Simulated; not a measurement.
# C: a changed input and its effect

System: C (P-62m, 10 atoms in the cell).
Method of run 1: DFT PBE, scalar-relativistic, plane waves, PAW, no spin polarisation.

The structure derives from an entry of the Crystallography Open Database. Text and figures count atoms from 1; the logs count them from 0 in places.

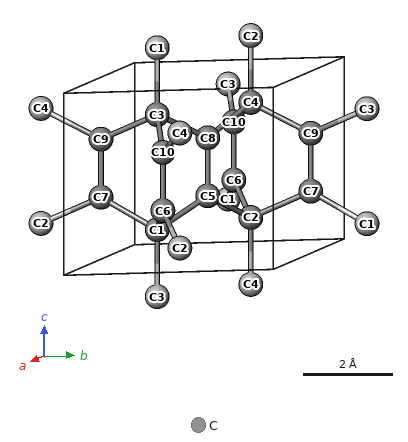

Fig. 1: The structure as given in the input (ball-and-stick view of the cell of the calculation, seen slightly off an axis; neighbours outside the cell are drawn fainter; atoms are numbered from 1 in the order of the input). Near neighbours in the crystal (not all of them lie inside the picture): C has 4 C at 1.53 to 1.55 Å; C has 3 C at 1.33 to 1.55 Å.

Input file, run 1:
```yaml
crystal:
  lattice:
    - [4.8371701216, 0.0, 0.0]
    - [-2.4185850608, 4.1891122077, 0.0]
    - [0.0, 0.0, 4.1724817111]
  atoms:
    - { symbol: C, position: [0.6666666667, 0.3333333333, 0.1839325] }
    - { symbol: C, position: [0.3333333333, 0.6666666667, 0.1839325] }
    - { symbol: C, position: [0.6666666667, 0.3333333333, 0.8160675] }
    - { symbol: C, position: [0.3333333333, 0.6666666667, 0.8160675] }
    - { symbol: C, position: [0.5268752177, 0.5268752177, 0.3404600926] }
    - { symbol: C, position: [0.0, 0.4731247823, 0.3404600926] }
    - { symbol: C, position: [0.4731247823, 0.0, 0.3404600926] }
    - { symbol: C, position: [0.5268752177, 0.5268752177, 0.6595399074] }
    - { symbol: C, position: [0.4731247823, 0.0, 0.6595399074] }
    - { symbol: C, position: [0.0, 0.4731247823, 0.6595399074] }
basis:
  ecutwfc: 420
kpoints:
  mp_grid: { grid: [12, 12, 10] }
hamiltonian:
  xc: pbe
scf:
  occupations: { method: gaussian, width: 0.15 }
output:
  forces: true
  stress: true
  eigenvalues: true
  write_density: true
  write_potential: true
  elf: true
  volumetric_format: npy
```

Launched with:
```bash
dft run input.yaml --threads 2 --pin off --max-ram 5120MiB --backend cpu --events-out ev --progress --plain --runs-dir out
```

Hardware: 2 threads of Intel Xeon @ 2.50GHz (Skylake/Cascade Lake), 64 GiB of memory available, shared host.

Output, shortened to warnings, some set-up lines, iterations and results (run 1):
```
Basis set: ecut = 420 eV, 1639 PW (Γ), exchange–correlation on 72×72×60 points (8 copies of the dense FFT grid, shifted against one another)
Symmetry: 12 space group operations
k-points: 114 of 1440 (time reversal used)
Initial density: superposition of atomic densities (neutral atoms: chi_scale 0, normalization atom), corrected by the library's trained network
[...]
SCF iter   1: F=—  HF=-2503.905940 eV  |F-HF|=—  |Δ(HF+E_count)|=         —  Δρ=1.71e-2  dr2=3.38e-1  ethr=1.77e-3  ⟨swp⟩=6.1  Hψ=16231  notcnv=0  defer=58
SCF iter   2: F=—  HF=-2503.824630 eV  |F-HF|=—  |Δ(HF+E_count)|=   8.13e-2  Δρ=8.27e-3  dr2=5.70e-2  ethr=8.44e-4  ⟨swp⟩=2.3  Hψ=5202  notcnv=0  defer=129
SCF iter   3: F=—  HF=-2503.814434 eV  |F-HF|=—  |Δ(HF+E_count)|=   1.02e-2  Δρ=2.36e-3  dr2=5.90e-3  ethr=1.42e-4  ⟨swp⟩=2.2  Hψ=4337  notcnv=0  defer=129
SCF iter   4: F=—  HF=-2503.815568 eV  |F-HF|=—  |Δ(HF+E_count)|=   1.13e-3  Δρ=5.69e-4  dr2=6.34e-4  ethr=1.47e-5  ⟨swp⟩=2.5  Hψ=4740  notcnv=0  defer=129
SCF iter   5: F=—  HF=-2503.816267 eV  |F-HF|=—  |Δ(HF+E_count)|=   6.99e-4  Δρ=1.57e-4  dr2=2.97e-5  ethr=1.59e-6  ⟨swp⟩=2.1  Hψ=4426  notcnv=0  defer=129
SCF iter   6: F=—  HF=-2503.816364 eV  |F-HF|=—  |Δ(HF+E_count)|=   9.69e-5  Δρ=2.65e-5  dr2=5.78e-7  ethr=7.44e-8  ⟨swp⟩=2.2  Hψ=5531  notcnv=0  defer=418
SCF iter   7: F=-2503.816368 eV  HF=-2503.816368 eV  |F-HF|=7.64e-8  |Δ(HF+E_count)|=   3.40e-6  Δρ=4.15e-6  dr2=1.21e-8  ethr=2.50e-10  ⟨swp⟩=16.7  Hψ=29312  notcnv=0
SCF 1 converged in 7 iterations: F = -2503.816368 eV  dr2 = 1.21e-8
SCF converged after 7 iterations
Free energy (F): -2503.816368 eV
Harris-Foulkes:  -2503.816368 eV  (|F-HF|=7.64e-8)
Internal energy: -2503.815694 eV  (E = F + TS)
E sigma→0 (E₀):  -2503.816031 eV
Entropy (-TS):   -0.000674 eV (-0.067 meV/atom)
Fermi energy:    7.769239 eV
--- Per-component energies (eV) ---
  E_band       = -48.260142
  E_kinetic    = 906.028208
  E_local      = -1620.402336  (includes V_loc(G=0)·N_el)
  E_nonlocal   = 269.374041
  E_hartree    = 528.621755
  E_xc         = -479.654218
  E_vxc        = -594.268006  (∫ρ·V_xc dr)
  E_paw        = -991.963863  (= ΣΔE_a)
  E_vpaw       = -66.233652  (= ΣTr[D̂ρ^β])
  E_aug_tail   = 0.000087  (compensation charges beyond the density's cutoff)
  E_ewald      = -1115.819369
  E_smearing   = -0.000674  (= −TS)
  E_closure    = -0.000000  (closes the sum)
  Σ components = -2503.816368   (vs F -2503.816368, Δ=0.00e0)
--- Forces (eV/Å), atoms counted from 1 ---
  atom   1  C     -0.00000000     0.00000000     0.14029948
  atom   2  C     -0.00000000    -0.00000000     0.14029948
  atom   3  C     -0.00000000     0.00000000    -0.14029948
  atom   4  C     -0.00000000    -0.00000000    -0.14029948
  atom   5  C      0.03529098     0.06112578    -0.14304949
  atom   6  C      0.03529098    -0.06112578    -0.14304949
  atom   7  C     -0.07058197    -0.00000000    -0.14304949
  atom   8  C      0.03529098     0.06112578     0.14304949
  atom   9  C     -0.07058197     0.00000000     0.14304949
  atom  10  C      0.03529098    -0.06112578     0.14304949
  max |Σ_I F_I| component: 9.71e-17 eV/Å
--- Stress (GPa, compression-positive) ---
       -3.027724       0.000000       0.000000
        0.000000      -3.027724       0.000000
        0.000000       0.000000      -0.365554
  P = ⅓ Tr σ = -2.1403 GPa (-21.403 kbar)
```

The input of run 2 differs as follows (lines with − go, lines with + come):
```diff
-  ecutwfc: 420
+  ecutwfc: "700 eV"
-  mp_grid: { grid: [12, 12, 10] }
+  mp_grid: { grid: [15, 15, 12] }
-  write_density: true
-  write_potential: true
-  elf: true
-  volumetric_format: npy
```

Predict how the results change.

The free energy of run 2 is 3.6 meV per atom lower, the joint effect of these numerical settings. The number of SCF iterations is the same. The irreducible k-points go from 114 to 189. The plane waves at Γ go from 1639 to 3535. On the same kind of shared host run 2 took about 2.1 times as long.

Output, shortened to warnings, some set-up lines, iterations and results (run 2):
```
Basis set: ecut = 700 eV, 3535 PW (Γ), exchange–correlation on 90×90×80 points (8 copies of the dense FFT grid, shifted against one another)
Symmetry: 12 space group operations
k-points: 189 of 2700 (time reversal used)
Initial density: superposition of atomic densities (neutral atoms: chi_scale 0, normalization atom), corrected by the library's trained network
[...]
SCF iter   1: F=—  HF=-2503.942899 eV  |F-HF|=—  |Δ(HF+E_count)|=         —  Δρ=1.71e-2  dr2=3.38e-1  ethr=1.77e-3  ⟨swp⟩=5.9  Hψ=26897  notcnv=0  defer=89
SCF iter   2: F=—  HF=-2503.860981 eV  |F-HF|=—  |Δ(HF+E_count)|=   8.19e-2  Δρ=8.25e-3  dr2=5.67e-2  ethr=8.46e-4  ⟨swp⟩=2.3  Hψ=8754  notcnv=0  defer=244
SCF iter   3: F=—  HF=-2503.850581 eV  |F-HF|=—  |Δ(HF+E_count)|=   1.04e-2  Δρ=2.37e-3  dr2=6.00e-3  ethr=1.42e-4  ⟨swp⟩=2.2  Hψ=7133  notcnv=0  defer=124
SCF iter   4: F=—  HF=-2503.851712 eV  |F-HF|=—  |Δ(HF+E_count)|=   1.13e-3  Δρ=5.76e-4  dr2=6.34e-4  ethr=1.50e-5  ⟨swp⟩=2.5  Hψ=7944  notcnv=0  defer=124
SCF iter   5: F=—  HF=-2503.852415 eV  |F-HF|=—  |Δ(HF+E_count)|=   7.02e-4  Δρ=1.52e-4  dr2=2.88e-5  ethr=1.59e-6  ⟨swp⟩=2.1  Hψ=7360  notcnv=0  defer=124
SCF iter   6: F=—  HF=-2503.852425 eV  |F-HF|=—  |Δ(HF+E_count)|=   1.09e-5  Δρ=2.63e-5  dr2=5.73e-7  ethr=7.19e-8  ⟨swp⟩=2.3  Hψ=9063  notcnv=0  defer=563
SCF iter   7: F=-2503.852429 eV  HF=-2503.852429 eV  |F-HF|=9.41e-8  |Δ(HF+E_count)|=   3.51e-6  Δρ=4.32e-6  dr2=1.32e-8  ethr=2.50e-10  ⟨swp⟩=11.8  Hψ=29990  notcnv=0
SCF 1 converged in 7 iterations: F = -2503.852429 eV  dr2 = 1.32e-8
SCF converged after 7 iterations
Free energy (F): -2503.852429 eV
Harris-Foulkes:  -2503.852429 eV  (|F-HF|=9.41e-8)
Internal energy: -2503.851762 eV  (E = F + TS)
E sigma→0 (E₀):  -2503.852096 eV
Entropy (-TS):   -0.000667 eV (-0.067 meV/atom)
Fermi energy:    7.769205 eV
--- Per-component energies (eV) ---
  E_band       = -48.249793
  E_kinetic    = 905.779778
  E_local      = -1620.598792  (includes V_loc(G=0)·N_el)
  E_nonlocal   = 269.782193
  E_hartree    = 528.657896
  E_xc         = -479.573530
  E_vxc        = -594.162936  (∫ρ·V_xc dr)
  E_paw        = -992.079949  (= ΣΔE_a)
  E_vpaw       = -66.363889  (= ΣTr[D̂ρ^β])
  E_aug_tail   = 0.000010  (compensation charges beyond the density's cutoff)
  E_ewald      = -1115.819369
  E_smearing   = -0.000667  (= −TS)
  E_closure    = 0.000000  (closes the sum)
  Σ components = -2503.852429   (vs F -2503.852429, Δ=0.00e0)
--- Forces (eV/Å), atoms counted from 1 ---
  atom   1  C     -0.00000000     0.00000000     0.13878017
  atom   2  C     -0.00000000    -0.00000000     0.13878017
  atom   3  C      0.00000000     0.00000000    -0.13878017
  atom   4  C     -0.00000000    -0.00000000    -0.13878017
  atom   5  C      0.03526340     0.06107801    -0.13970443
  atom   6  C      0.03526340    -0.06107801    -0.13970443
  atom   7  C     -0.07052681     0.00000000    -0.13970443
  atom   8  C      0.03526340     0.06107801     0.13970443
  atom   9  C     -0.07052681    -0.00000000     0.13970443
  atom  10  C      0.03526340    -0.06107801     0.13970443
  max |Σ_I F_I| component: 1.39e-16 eV/Å
--- Stress (GPa, compression-positive) ---
       -3.025189       0.000000       0.000000
        0.000000      -3.025189       0.000000
        0.000000       0.000000      -0.405941
  P = ⅓ Tr σ = -2.1521 GPa (-21.521 kbar)
```

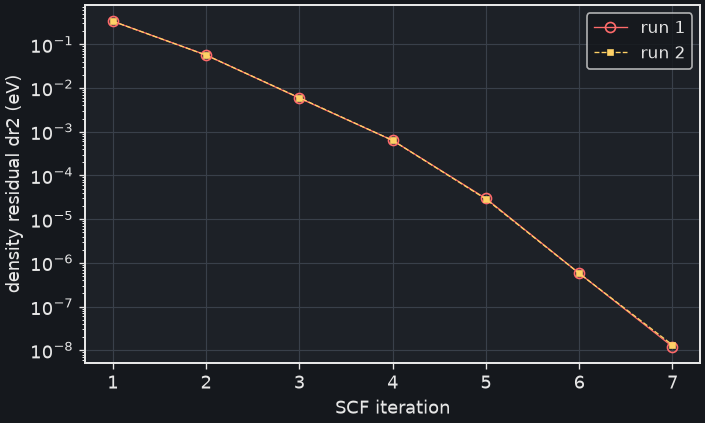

Fig. 2: Convergence of the two runs: density residual dr2 against the SCF iteration. Run 1 takes 7 iterations in all, and run 2 takes 7.

The two runs side by side:

```csv
quantity,run 1,run 2
outcome,converged,converged
free energy per atom (eV),−250.3816,−250.3852
gap on the mesh (eV),0.22,0.23
pressure (GPa),−2.14,−2.15
largest force (eV/Å),0.160,0.156
SCF iterations,7,7
irreducible k-points,114,189
plane waves at Γ,1639,3535
wall time (shared host),16 s,34 s
```
